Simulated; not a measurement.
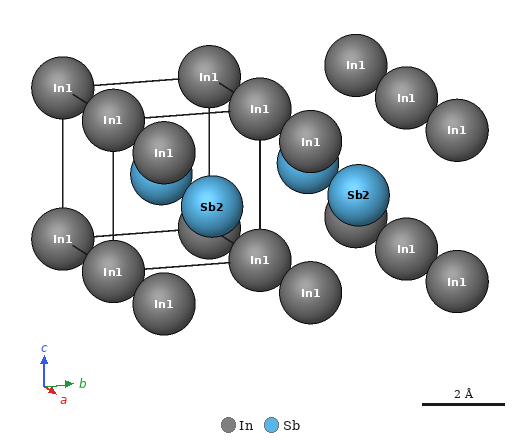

The starting point is a symmetric starting cell of InSb. Style: spheres-only. Shown: the cell of the calculation, repeated 2 × 2 × 1 with one cell outlined, slightly off an axis.

Method: DFT PBEsol, scalar-relativistic, plane waves, PAW. Settings: plane-wave cutoff 420 eV; k-point mesh 9 × 9 × 9; occupations gaussian; smearing width 0.1 eV; no spin polarisation.

Change: The cell is strained by +5.2 % along [1 −1 −1] and −0.8 % across it (volume +3.5 %), the atoms keeping their fractional coordinates. No relaxation follows. The starting cell wasn't computed here and needn't be at equilibrium, so the pressure needn't be due to the change alone.

**What is the effect?**

Near-neighbour distances before and after: In–Sb 3.298 → 3.293 to 3.468 Å. The space group (tolerance 0.01 Å) goes from Pm-3m (No. 221) to R-3m (No. 166). The pressure is −3.9 GPa (not all of it need come from the change, since the unchanged cell can be under pressure at this level too). The principal stresses (compression positive) are −4.8 GPa along [1 −1 −1] and −3.5 GPa across it. All forces vanish by symmetry.

Drawn alike, the variant:

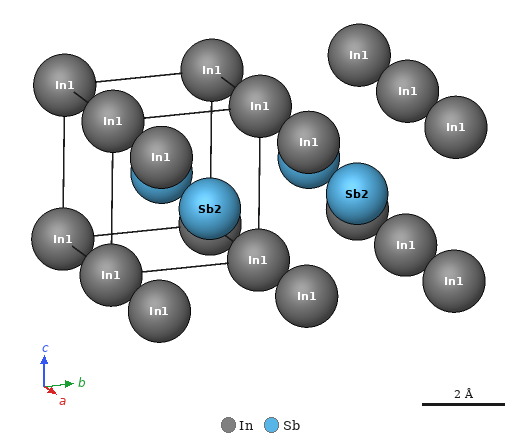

Cost: the PBEsol single point behind this (2 atoms in its input) took 4.6 s on one thread (processor not recorded). The program was a development build.
